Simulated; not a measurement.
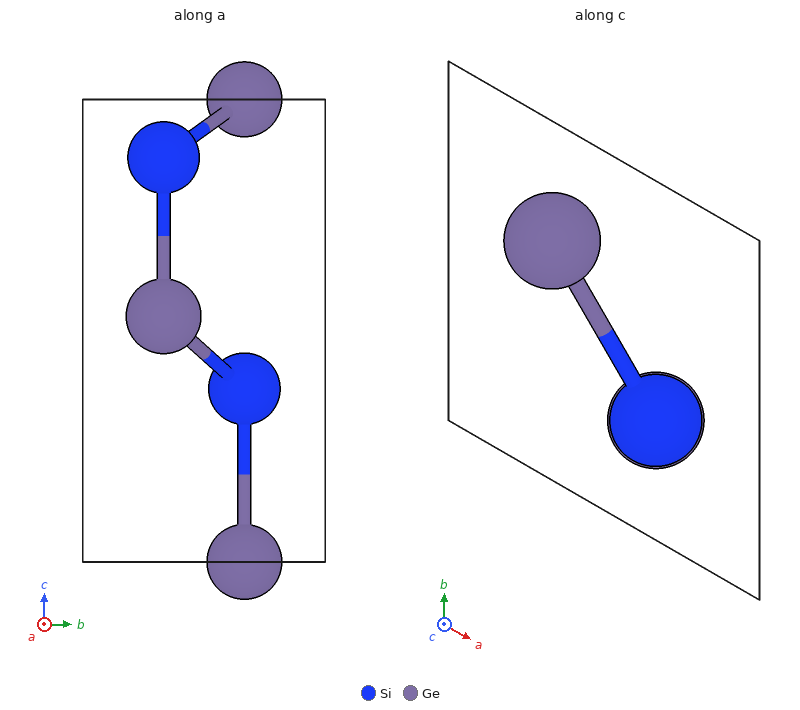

An orthographic ball-and-stick view of the structure, along the a axis and along the c axis. The simulation cell is drawn as a box.

The input file of the run:
```yaml
crystal:
  lattice:
    - [3.9044512986, 0.0, 0.0]
    - [-1.9522256493, 3.3813540124, 0.0]
    - [0.0, 0.0, 6.450783]
  atoms:
    - { symbol: Si, position: [0.6666666667, 0.3333333333, 0.874607] }
    - { symbol: Si, position: [0.3333333333, 0.6666666667, 0.374607] }
    - { symbol: Ge, position: [0.6666666667, 0.3333333333, 0.5313959882] }
    - { symbol: Ge, position: [0.3333333333, 0.6666666667, 0.000392] }
basis:
  ecutwfc: 500
kpoints:
  mp_grid: { grid: [12, 12, 4] }
hamiltonian:
  xc: r2scan
scf:
  occupations: { method: gaussian, width: 0.05 }
output:
  forces: true
  stress: true
  eigenvalues: true
```
Run as:
```sh
dft run input.yaml --threads 2 --pin off --max-ram 5120MiB --backend cpu --events-out ev --progress --plain --runs-dir out
```

Computational set-up: DFT r2SCAN, scalar-relativistic, plane waves, PAW, an energy cutoff of 500 eV, a 12×12×4 k-point mesh, Gaussian smearing of 0.05 eV, no spin polarisation.

Metal or not?

Answer. A semiconductor at this level, with a gap of 0.23 eV on the k-mesh (the true edges may lie between mesh points, so the gap can be somewhat smaller).

What pressure does the calculation give for this cell?

Answer. The computed pressure is 0.8 GPa (compressed: it would expand). The stress isn't hydrostatic: its largest component is 5.7 GPa in size.

It goes back to a structure listed in the Materials Project. The cell was then strained or its atoms displaced on purpose. It was the input of a calculation with the program.

At this level of theory the cell isn't at rest (force components up to 3.6 eV/Å), so its distances can differ from those at equilibrium, the more so the softer the solid.

Run time: the r2SCAN single point behind this (4 atoms in its input) needed 23 s of wall time on 2 threads of Intel Xeon at 2.5 GHz (Skylake/Cascade Lake), with a peak memory of 0.56 GiB. The host was shared, so the time is rough. The program was a development build.
